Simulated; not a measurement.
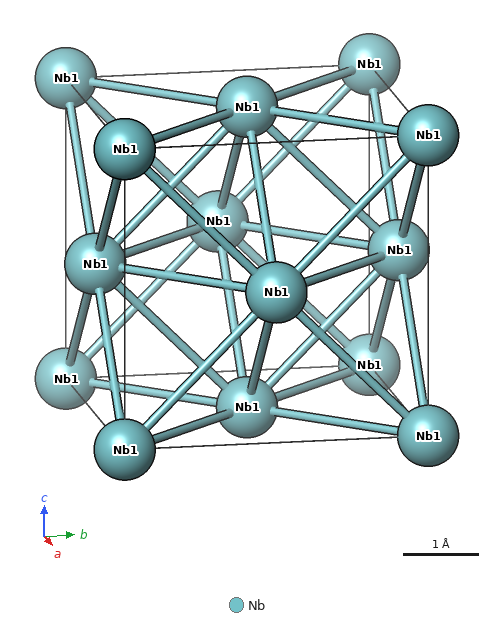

Figure 1. The structure (ball-and-stick view of the cell 4 times as large as that of the calculation, set on its symmetry axes, seen slightly off an axis; atoms are numbered from 1 in the order of the input). An atom can appear more than once, as a periodic image.

**Nb: band-structure calculation**

- system: Nb (Fm-3m, 1 atom in the cell)
- method: DFT PBEsol, scalar-relativistic, plane waves, PAW, no spin polarisation

The structure derives from an entry of the Crystallography Open Database. Figures and captions count atoms from 1; the log counts them from 0 in places.

Input:
```yaml
crystal:
  lattice:
    - [0.0, 2.0852054918, 2.0852054918]
    - [2.0852054918, 0.0, 2.0852054918]
    - [2.0852054918, 2.0852054918, 0.0]
  atoms:
    - { symbol: Nb, position: [0.0, 0.0, 0.0] }
basis:
  ecutwfc: 420
kpoints:
  mp_grid: { grid: [18, 18, 18] }
  band_path:
    path:
      - [[0.0, 0.0, 0.0], [0.5, 0.0, 0.5], [0.625, 0.25, 0.625]]
      - [[0.375, 0.375, 0.75], [0.0, 0.0, 0.0], [0.5, 0.5, 0.5], [0.5, 0.25, 0.75], [0.5, 0.0, 0.5]]
    npoints: 14
hamiltonian:
  xc: pbesol
scf:
  occupations: { method: gaussian, width: 0.1 }
  n_extra_bands: 6
output:
  forces: true
  stress: true
  eigenvalues: true
  populations: true
  dos: { projected: true, de: 0.02, nscf_kmesh: { grid: [27, 27, 27] } }
  bader: true
  write_density: true
  write_potential: true
  elf: true
  volumetric_format: npy
```

Run on 1 thread of Arm Neoverse V2, 24 GiB of memory available, shared host.

Launch command:
```bash
dft run input.yaml --threads 1 --pin off --max-ram 2560MiB --backend cpu --events-out ev --progress --plain --runs-dir out
```

Output:
```
scf.n_extra_bands = 6 over 7 filled bands (N_el = 13.0): the run solves 13 bands
Engine: dft, aarch64-unknown-linux-gnu
Pseudopotentials: kind: paw
Pseudopotential: Nb, paw, valence charge 13, recommended cutoff 420 eV (normal), Nb.paw
Functional definition: PBEsol
  exchange = pbesol_x
  correlation = pbesol_c
Crystal: 1 atoms, lattice volume = 18.133 Å³
Basis set: ecut = 420 eV, 339 PW (Γ), exchange–correlation on 40×40×40 points (8 copies of the dense FFT grid, shifted against one another)
Bands: 13, of which v1, the nominal top of the filled ones, is band 7 counted from 1 (6 counted from 0)
Symmetry: 48 space group operations
Space group: Fm-3m (ITA 225), of the structure as read, at distance tolerance 2.6e-5 Å
k-points: 195 of 5832
Non-local potential: Nb, projectors of the file, l = 0: 3, l = 1: 2, l = 2: 2, l = 3: 1
PAW form: soft (Blöchl's): semilocal exchange-correlation on the pseudo side does not see the compensation charge
PAW frozen core: Nb, regenerated for the run's functional, and the local potential with it (the file was generated under x = pbe(κ = 0.804, μ = 0.2195149727645171), c = pbe(β = 0.06672455060314922))
PAW one-centre angular grid: Nb, 590 points (default); XC on 64 Gauss nodes
Initial density: superposition of atomic densities (neutral atoms: chi_scale 0, normalization atom), corrected by the library's trained network
Initial wavefunctions: pseudopotential atomic-orbital guess
Functional: x = pbesol(κ = 0.804, μ = 0.12345679012345678), c = pbesol(β = 0.046)
SCF iter   1: F=—  HF=-4495.109856 eV  |F-HF|=—  |Δ(HF+E_count)|=         —  Δρ=4.46e-3  dr2=1.71e-3  ethr=1.77e-3  ⟨swp⟩=5.1  Hψ=14462  notcnv=0
preconditioner: auto → none  [metal: Δε(μ)=0.013 eV  Ē_g=10.438 eV  σ=0.100 eV  W_gap=0.07  n_scr=0 (ndim 8)  ℏωp=19.5 eV  f_vac=0.000  D(μ)=1.30/eV (n_scr^D=14)]
SCF iter   2: F=—  HF=-4495.109449 eV  |F-HF|=—  |Δ(HF+E_count)|=   4.07e-4  Δρ=2.06e-3  dr2=2.05e-4  ethr=1.32e-5  ⟨swp⟩=2.2  Hψ=4860  notcnv=0  defer=4
SCF iter   3: F=—  HF=-4495.109452 eV  |F-HF|=—  |Δ(HF+E_count)|=   2.91e-6  Δρ=5.64e-4  dr2=1.53e-5  ethr=1.58e-6  ⟨swp⟩=1.0  Hψ=2189  notcnv=0  defer=4
SCF iter   4: F=—  HF=-4495.109453 eV  |F-HF|=—  |Δ(HF+E_count)|=   1.51e-6  Δρ=4.52e-5  dr2=1.34e-7  ethr=1.18e-7  ⟨swp⟩=1.6  Hψ=2891  notcnv=0  defer=4
iter 5 did not close the SCF: its close was put off for the readings that it lacked (scf_convergence_deferred on its scf_iter line)
SCF iter   5: F=-4495.109453 eV  HF=-4495.109453 eV  |F-HF|=2.90e-10  |Δ(HF+E_count)|=   3.89e-8  Δρ=3.59e-6  dr2=7.88e-10  ethr=1.03e-9  ⟨swp⟩=2.1  Hψ=3293  notcnv=0  defer=4
SCF iter   6: F=-4495.109453 eV  HF=-4495.109453 eV  |F-HF|=1.82e-12  |Δ(HF+E_count)|=  1.97e-10  Δρ=3.86e-7  dr2=5.28e-12  ethr=6.06e-12  ⟨swp⟩=7.3  Hψ=12974  notcnv=0
SCF 1 converged in 6 iterations: F = -4495.109453 eV  dr2 = 5.28e-12
  greatest PAW one-centre occupation: 0.998 electrons in one spin orbital (limit 2), on the Nb atom at site 0 (counted from 0), in its partial waves of l = 0
NSCF: frozen V_eff on 86 k-points
NSCF: frozen V_eff on 560 k-points
SCF converged after 6 iterations
Free energy (F): -4495.109453 eV
Harris-Foulkes:  -4495.109453 eV  (|F-HF|=1.82e-12)
Internal energy: -4495.102892 eV  (E = F + TS)
E sigma→0 (E₀):  -4495.106172 eV
Entropy (-TS):   -0.006562 eV (-6.562 meV/atom)
Fermi energy:    17.876643 eV
--- Per-component energies (eV) ---
  E_band       = -70.178165
  E_kinetic    = 395.065888
  E_local      = -698.560635  (includes V_loc(G=0)·N_el)
  E_nonlocal   = 121.505250
  E_hartree    = 216.577578
  E_xc         = -174.435192
  E_vxc        = -212.431879  (∫ρ·V_xc dr)
  E_paw        = -3017.753118  (= ΣΔE_a)
  E_vpaw       = -108.911975  (= ΣTr[D̂ρ^β])
  E_aug_tail   = 0.000008  (compensation charges beyond the density's cutoff)
  E_ewald      = -1337.691380
  E_core_change = 0.188709  (= ΣΔE_core)
  E_smearing   = -0.006562  (= −TS)
  E_closure    = 0.000000  (closes the sum)
  Σ components = -4495.109453   (vs F -4495.109453, Δ=0.00e0)
--- Forces (eV/Å), atoms counted from 1 ---
  atom   1  Nb    -0.00000000     0.00000000     0.00000000
  max |Σ_I F_I| component: 3.29e-32 eV/Å
--- Stress (GPa, compression-positive) ---
       -0.000311       0.000000       0.000000
        0.000000      -0.000311      -0.000000
        0.000000       0.000000      -0.000311
  P = ⅓ Tr σ = -0.0003 GPa (-0.003 kbar)
--- Band table (eV; the first three rows and the last of 195) ---
  k-point 0: bands = ["-36.7579", "-12.1133", "-12.1133", "-12.1133", "11.5742", "17.9473", "17.9473", "17.9473", "20.6686", "20.6686", "29.6685", "34.5044", "34.5044"]
  k-point 1: bands = ["-36.7512", "-12.1567", "-12.1186", "-12.1186", "11.6946", "17.8516", "18.0035", "18.0035", "20.6163", "20.6163", "29.9128", "34.0094", "34.7266"]
  k-point 2: bands = ["-36.7320", "-12.2805", "-12.1339", "-12.1339", "12.0395", "17.6073", "18.1502", "18.1502", "20.4977", "20.4977", "30.5701", "33.0231", "35.3706"]
  k-point 194: bands = ["-36.4574", "-13.0533", "-12.9192", "-12.6119", "15.0213", "16.2528", "17.2302", "19.8984", "23.3671", "27.8462", "28.6344", "29.1783", "31.8528"]
--- Löwdin populations: 1 site ---
  site symbol       q [e]
     0     Nb     12.9484
  spilling = 0.003966 (of n_electrons = 13.000000)
--- Bader charges: 1 site ---
  site symbol  charge [e]  shift [e]
     0     Nb      0.0000     0.0000
  estimated error of the sums over rays = 7.7e-7 e
```

File bader_charges.tsv:
```
# site	symbol	x_ang	y_ang	z_ang	partial_charge_e	electrons	volume_ang3	relative_density_drop	shared_charge_e	partial_wave_shift_e
# quadrature_error_electrons = 7.7e-7
0	Nb	0.0000	0.0000	0.0000	0.00000	41.00000	18.13	-	0.00000	0.00000
```

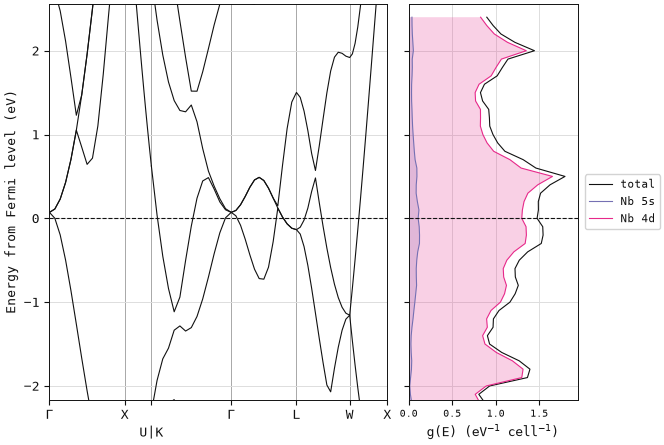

Figure 2. Band structure along Γ–X–U|K–Γ–L–W–X and density of states (projected on Löwdin-orthogonalised atomic shells), with energies from the Fermi level. Bands cross the Fermi level: a metal at this level of theory.

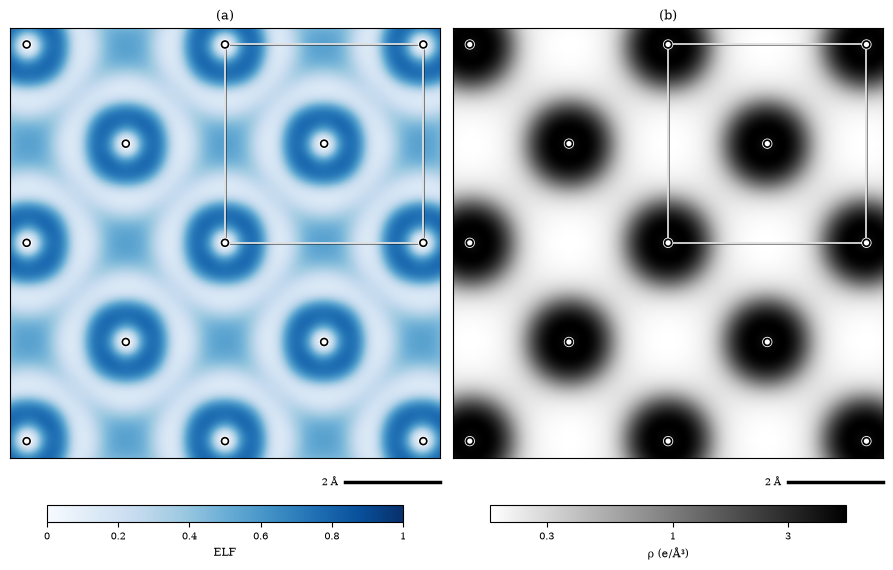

Figure 3. (a) electron localisation function; (b) valence charge density (pseudo) on the (010) plane of the conventional cell. Circles mark the nuclei in the plane (Nb). Atoms in the plane: Nb. Nb–Nb (2.95 Å): ρ at the midpoint is about 0.26 e/Å³; the ELF is about 0.25 at the midpoint (no shared electron pair). Away from the nuclei the density in this plane falls to 0.17 e/Å³ at its lowest. The strong features right at Nb lie inside the PAW spheres (semicore, d or f shells) and say nothing about bonding. The fields are those of the smooth PAW valence density.

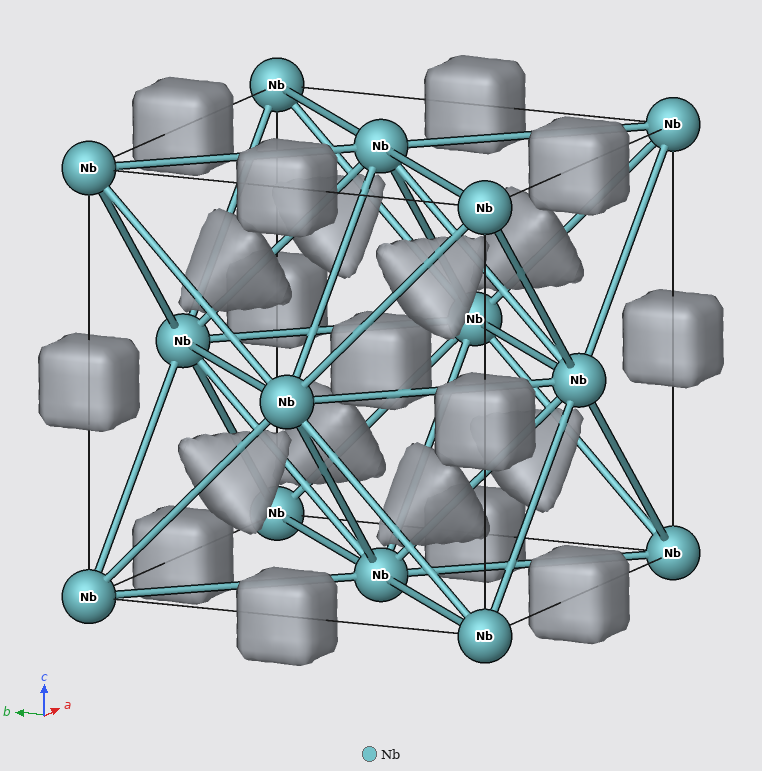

Figure 4. Isosurface of the ELF at 0.45 (grey), seen at an oblique angle. Core shells and regions of very low density are left out. Sticks mark near contacts. The outline is the cell set on symmetry axes. Values along some short contacts: Nb–Nb (2.95 Å): the ELF is about 0.25 at the midpoint; no shared electron pair.

Results in brief:

| quantity | value |
| --- | --- |
| outcome | converged |
| space group (tolerance 0.01 Å) | Fm-3m (225) |
| electrons treated | 13 |
| free energy | −4495.1095 eV |
| Fermi energy | 17.877 eV |
| gap on the k-point mesh | none (metallic) |
| pressure | 0.00 GPa |
| largest force (length of the vector) | under 0.001 eV/Å |
| wall time | 8.9 s |
| peak memory | 0.32 GiB |
